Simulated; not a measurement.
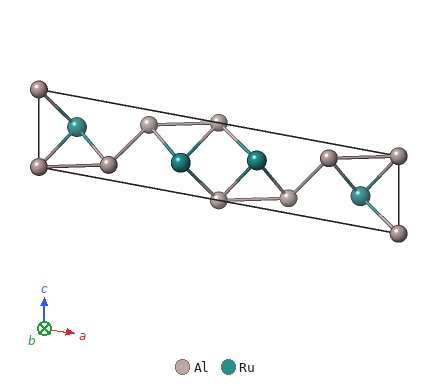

Drawn in the ball-and-stick manner and seen along the b axis. Lines trace the edges of the conventional unit cell.

Edges and angles: a = 14.52 Å, b = 3.08 Å, c = 3.08 Å, α = 90.00°, β = 100.51°, γ = 90.00°.

The composition is Al3Ru2.

### State the lattice type.

Base-centred monoclinic.

### How far does the bonding extend?

The bonds build a three-dimensional framework.

The structure comes from a structure listed in the Materials Project. Later steps of the study changed the cell or its atoms. It was set up as input for a calculation with the program.

Timing: the r2SCAN relaxation behind this was stopped at its time limit after 6.2 min of wall time on one thread of Intel Xeon Platinum 8375C (Ice Lake). Shared host; development build.
